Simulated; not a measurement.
# SnPt (P6_3/mmc): reference runs

Aim: a first look at SnPt with PBE, on the cell as given and on a disturbed one.

Everything below comes from runs of the program. Logs are shortened: lines on timing, memory, paths and dates and some standing lists are left out, and cuts for length are marked.

## 1. The crystal as given

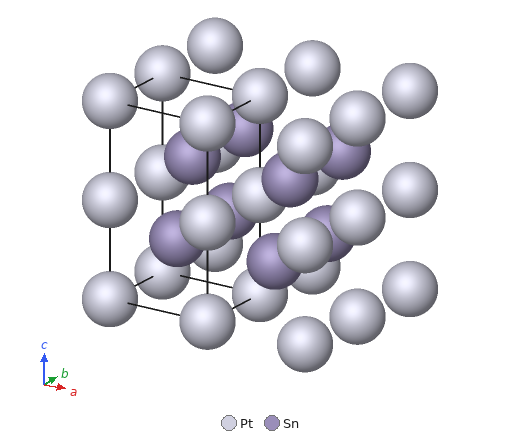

The structure, seen slightly off an axis (platinum light grey, tin purple).

## 2. Single point, PBE

Contents of input.yaml:

```yaml
crystal:
  lattice:
    - [4.1014, 0.0, 0.0]
    - [-2.0507, 3.5519165911, 0.0]
    - [0.0, 0.0, 5.4405]
  atoms:
    - { symbol: Pt, position: [0.0, 0.0, 0.5] }
    - { symbol: Pt, position: [0.0, 0.0, 0.0] }
    - { symbol: Sn, position: [0.6666666667, 0.3333333333, 0.75] }
    - { symbol: Sn, position: [0.3333333333, 0.6666666667, 0.25] }
kpoints:
  mp_grid: { grid: [8, 8, 5] }
scf:
  occupations: { method: fermi_dirac, width: 0.05 }
hamiltonian:
  xc: pbe
  pseudopotentials: { kind: all_electron, lapw: { basis_error: 0.001 } }
output:
  forces: true
  stress: true
  eigenvalues: true
  populations: true
```

Potentials or basis: all-electron LAPW, scalar-relativistic.

The run is started by

```sh
$ dft run input.yaml --threads 2 --pin off --max-ram 6144MiB --backend cpu --events-out ev --progress --plain --runs-dir out
```

Output:

```text
Warning: RAYON_NUM_THREADS=2 ignored (pool sized by the plan → 2); use --threads N
Pt: projections on atomic orbitals take those of the free atom 1s2 2s2 2p6 3s2 3p6 3d10 4s2 4p6 4d10 4f14 5s2 5p6 5d9 6s1, of charge +0.00 (hamiltonian.pseudopotentials.projection_atoms)
Sn: projections on atomic orbitals take those of the free atom 1s2 2s2 2p6 3s2 3p6 3d10 4s2 4p6 4d10 5s2 5p2, of charge +0.00 (hamiltonian.pseudopotentials.projection_atoms)
LAPW: plane waves up to 8.616 Å⁻¹, error target 1.0e-3 eV per atom; small_component_spin mean_spin; Sn in spheres of 1.360 Å, 22 of its electrons in bands, Dirac shells []; Pt in spheres of 1.360 Å, 42 of its electrons in bands, Dirac shells [] (how accurate: hamiltonian.pseudopotentials.lapw.basis_error, Limitations)
Engine: dft, aarch64-unknown-linux-gnu
Pseudopotentials: kind: all_electron
Pseudopotential: Pt, LAPW, valence charge 42, lapw/all_electron/scalar/gaussian/Pt, Koelling and Harmon's equation, gaussian nucleus
Pseudopotential: Sn, LAPW, valence charge 22, lapw/all_electron/scalar/gaussian/Sn, Koelling and Harmon's equation, gaussian nucleus
Functional definition: PBE
  parameter kappa = 0.804
  parameter beta = 0.06672455060314922
  exchange = pbe_x(kappa = kappa, mu = beta*pi^2/3)
  correlation = pbe_c(beta = beta)
Crystal: 4 atoms, lattice volume = 79.256 Å³
Basis set: ecut = 282.8051566417432 eV, 879 PW (Γ), exchange–correlation at level 2
Bands: 77, of which v1, the nominal top of the filled ones, is band 64 counted from 1 (63 counted from 0)
Symmetry: 24 space group operations
Space group: P63/mmc (ITA 194), of the structure as read, at distance tolerance 4.3e-5 Å
k-points: 30 of 320
Non-local potential: Pt, projectors of the file, none
Non-local potential: Sn, projectors of the file, none
Initial density: superposition of atomic densities (chi_scale 0.1, normalization cell, long waves kept (reshape's long-wave potential 0.00 eV rms))
Initial wavefunctions: plane waves of lowest kinetic energy (no species holds an atomic orbital)
Functional: x = pbe(κ = 0.804, μ = 0.2195149727645171), c = pbe(β = 0.06672455060314922)
iter 1 solved again at ethr=2.11e-4 eV; its pass at ethr=1.00e-1 eV (dr2=2.70e-1 eV) is discarded
SCF iter   1: F=—  HF=-1338096.258456 eV  |F-HF|=—  |Δ(HF+E_count)|=         —  Δρ=2.42e-2  dr2=2.72e-1  ethr=2.11e-4  ⟨swp⟩=2.8  Hψ=14823  notcnv=0
preconditioner: auto → LDOS  [metal: Δε(μ)=0.105 eV  Ē_g=18.540 eV  σ=0.050 eV  W_gap=0.44  n_scr=34 (ndim 8)  ℏωp=28.9 eV  f_vac=0.066  D(μ)=0.75/eV (n_scr^D=2)  β→1.0]
SCF iter   2: F=—  HF=-1338096.625065 eV  |F-HF|=—  |Δ(HF+E_count)|=   3.67e-1  Δρ=1.92e-2  dr2=5.69e-1  ethr=2.11e-4  ⟨swp⟩=3.0  Hψ=7403  notcnv=0
iter 3 solved again at ethr=5.27e-6 eV; its pass at ethr=2.11e-4 eV (dr2=6.74e-3 eV) is discarded
SCF iter   3: F=—  HF=-1338095.708357 eV  |F-HF|=—  |Δ(HF+E_count)|=   9.17e-1  Δρ=3.49e-3  dr2=6.74e-3  ethr=5.27e-6  ⟨swp⟩=2.0  Hψ=11711  notcnv=0
SCF iter   4: F=—  HF=-1338095.702243 eV  |F-HF|=—  |Δ(HF+E_count)|=         —  Δρ=8.13e-4  dr2=3.57e-4  ethr=5.26e-6  ⟨swp⟩=2.0  Hψ=6579  notcnv=0
the basis was enlarged: its passes take 683.8 KiB over the memory plan, 2 of 2 planned eigensolver slots
SCF iter   5: F=—  HF=-1338095.700117 eV  |F-HF|=—  |Δ(HF+E_count)|=   2.13e-3  Δρ=2.70e-4  dr2=4.24e-5  ethr=2.79e-7  ⟨swp⟩=2.4  Hψ=6597  notcnv=0
SCF iter   6: F=—  HF=-1338095.700168 eV  |F-HF|=—  |Δ(HF+E_count)|=   5.10e-5  Δρ=4.49e-5  dr2=1.31e-6  ethr=3.31e-8  ⟨swp⟩=3.0  Hψ=6851  notcnv=0
SCF iter   7: F=—  HF=-1338095.700169 eV  |F-HF|=—  |Δ(HF+E_count)|=   6.19e-7  Δρ=1.09e-5  dr2=1.05e-7  ethr=1.02e-9  ⟨swp⟩=3.0  Hψ=6833  notcnv=0
SCF iter   8: F=-1338095.700169 eV  HF=-1338095.700169 eV  |F-HF|=1.09e-8  |Δ(HF+E_count)|=   1.09e-7  Δρ=3.52e-6  dr2=5.83e-9  ethr=8.24e-11  ⟨swp⟩=3.0  Hψ=6711  notcnv=0
SCF 1 converged in 8 iterations: F = -1338095.700169 eV  dr2 = 5.83e-9
SCF converged after 8 iterations
Free energy (F): -1338095.700169 eV
Harris-Foulkes:  -1338095.700169 eV  (|F-HF|=1.09e-8)
Internal energy: -1338095.692632 eV  (E = F + TS)
E sigma→0 (E₀):  -1338095.696401 eV
Entropy (-TS):   -0.007537 eV (-1.884 meV/atom)
Fermi energy:    20.652009 eV
--- Per-component energies (eV) ---
  E_band       = -8435.712538
  E_kinetic    = 1491356.262948
  E_xc         = -28388.378982
  E_electrostatic = -2801063.576598  (all electrons and nuclei)
  E_smearing   = -0.007537  (= −TS)
  E_closure    = 0.000000  (closes the sum)
  E_atoms      = -1338073.656354  (free atoms, spherical and without spin; not in F)
  Σ components = -1338095.700169   (vs F -1338095.700169, Δ=0.00e0)
  Basis errors (estimates in eV, not in F): energy 3.1e-4 per atom: plane waves 2.7e-4 (1.5e-4 summed), levels above the bands 4.8e-104, relativity 5.8e-8, radial functions 4.5e-5, core shells 1.9e-7; eigenvalues (radial functions only) 1.7e-6; not estimated: angular momenta, meshes, grids; target (lapw.basis_error) 1.0e-3; muffin-tin radii Sn 1.360 Å, Pt 1.360 Å
--- Forces (eV/Å), atoms counted from 1 ---
  atom   1  Pt    -0.00000000    -0.00000000    -0.00000000
  atom   2  Pt    -0.00000000    -0.00000000     0.00000000
  atom   3  Sn    -0.00000000     0.00000000    -0.00000000
  atom   4  Sn     0.00000000    -0.00000000     0.00000000
  max |Σ_I F_I| component: 1.58e-30 eV/Å
--- Stress (GPa, compression-positive) ---
        7.670526      -0.000000       0.000000
        0.000000       7.670526       0.000000
        0.000000       0.000000       7.646772
  P = ⅓ Tr σ = 7.6626 GPa (76.626 kbar)
--- Band table (eV; the first three rows and the last of 30) ---
  k-point 0: bands = ["-282.8578", "-282.8578", "-282.8578", "-282.8578", "-282.8511", "-282.8511", "-282.8119", "-282.8119", "-282.8119", "-282.8119", "-108.8868", "-108.8868", "-78.0775", "-78.0626", "-64.6923", "-64.6915", "-64.6697", "-64.6697", "-64.6695", "-64.6695", "-46.6128", "-46.6110", "-46.5818", "-46.5818", "-46.5806", "-46.5806", "-46.5805", "-46.5805", "-46.5574", "-46.5566", "-46.5566", "-46.5561", "-46.5561", "-46.5559", "-32.5633", "-32.2985", "-32.2985", "-32.2682", "-32.2682", "-32.2506", "-1.0006", "-1.0006", "-0.9507", "-0.9507", "-0.9417", "-0.9316", "-0.9316", "-0.9243", "-0.9023", "-0.9023", "9.1682", "14.1665", "14.3871", "14.8716", "15.2051", "15.2051", "16.3898", "16.3898", "17.3340", "17.3340", "18.6469", "18.6469", "21.8593", "22.4103", "22.4103", "24.4412", "25.4536", "25.9642", "25.9642", "26.5482", "27.3219", "27.3219", "29.5134", "29.5648", "29.5648", "31.1275", "31.9170"]
  k-point 1: bands = ["-282.8578", "-282.8578", "-282.8578", "-282.8578", "-282.8511", "-282.8511", "-282.8119", "-282.8119", "-282.8119", "-282.8119", "-108.8868", "-108.8868", "-78.0761", "-78.0640", "-64.6922", "-64.6916", "-64.6697", "-64.6697", "-64.6695", "-64.6695", "-46.6127", "-46.6111", "-46.5817", "-46.5817", "-46.5807", "-46.5807", "-46.5805", "-46.5805", "-46.5573", "-46.5565", "-46.5565", "-46.5562", "-46.5562", "-46.5561", "-32.5339", "-32.2956", "-32.2956", "-32.2810", "-32.2711", "-32.2711", "-0.9936", "-0.9936", "-0.9521", "-0.9521", "-0.9397", "-0.9312", "-0.9312", "-0.9256", "-0.9086", "-0.9086", "9.4043", "12.6086", "15.1632", "15.3790", "15.3790", "15.9070", "16.5240", "16.5240", "17.1118", "17.1118", "18.2299", "18.2299", "21.2601", "22.9916", "22.9916", "24.2904", "25.0149", "25.8063", "25.8063", "27.0740", "27.4177", "27.4177", "28.8128", "29.0593", "29.0593", "30.0149", "32.3107"]
  k-point 2: bands = ["-282.8578", "-282.8578", "-282.8578", "-282.8578", "-282.8511", "-282.8511", "-282.8119", "-282.8119", "-282.8119", "-282.8119", "-108.8868", "-108.8868", "-78.0724", "-78.0677", "-64.6920", "-64.6917", "-64.6696", "-64.6696", "-64.6695", "-64.6695", "-46.6122", "-46.6116", "-46.5814", "-46.5814", "-46.5810", "-46.5810", "-46.5805", "-46.5805", "-46.5569", "-46.5565", "-46.5564", "-46.5564", "-46.5563", "-46.5563", "-32.4565", "-32.3599", "-32.2881", "-32.2881", "-32.2787", "-32.2787", "-0.9762", "-0.9762", "-0.9594", "-0.9594", "-0.9347", "-0.9293", "-0.9290", "-0.9290", "-0.9214", "-0.9214", "10.0923", "11.1823", "15.8655", "15.8655", "15.9300", "16.5333", "16.5333", "16.5944", "16.9096", "16.9096", "17.5062", "17.5062", "21.0935", "22.4831", "24.1600", "24.1600", "25.2224", "25.2224", "26.1818", "27.4700", "27.6930", "27.6930", "27.9581", "28.0869", "28.2273", "28.2273", "34.3352"]
  k-point 29: bands = ["-282.8578", "-282.8578", "-282.8578", "-282.8578", "-282.8511", "-282.8511", "-282.8119", "-282.8119", "-282.8119", "-282.8119", "-108.8868", "-108.8868", "-78.0723", "-78.0677", "-64.6919", "-64.6919", "-64.6696", "-64.6696", "-64.6696", "-64.6696", "-46.6122", "-46.6116", "-46.5814", "-46.5814", "-46.5810", "-46.5810", "-46.5805", "-46.5805", "-46.5569", "-46.5565", "-46.5564", "-46.5564", "-46.5563", "-46.5563", "-32.4561", "-32.3597", "-32.2901", "-32.2895", "-32.2806", "-32.2800", "-0.9792", "-0.9699", "-0.9699", "-0.9422", "-0.9358", "-0.9295", "-0.9216", "-0.9200", "-0.8987", "-0.8981", "12.4314", "12.4749", "14.6683", "15.2675", "15.5079", "16.1252", "16.5275", "16.7365", "16.9923", "17.3583", "17.4190", "17.6084", "18.6861", "19.0838", "19.6235", "20.3632", "25.8713", "26.2344", "27.5898", "27.8667", "28.8864", "29.8892", "30.2033", "30.5596", "31.4060", "31.8916", "32.7737"]
--- Löwdin populations: 4 sites ---
  site symbol       q [e]
     0     Pt     77.7835
     1     Pt     77.7835
     2     Sn     50.0870
     3     Sn     50.0870
  spilling = 0.001012 (of n_electrons = 256.000000)
```

It took 28 s on 2 threads of Arm Neoverse V2, shared host; peak memory 0.66 GiB.

What came out:

| Quantity | Value |
| --- | --- |
| Free energy | -1338095.7002 eV |
| Pressure | 7.7 GPa |
| Band gap on the k mesh | none (metal or under the smearing width) |

The run has no spin-orbit coupling, so splittings on Pt are missing.

[end of part 1 of 2]
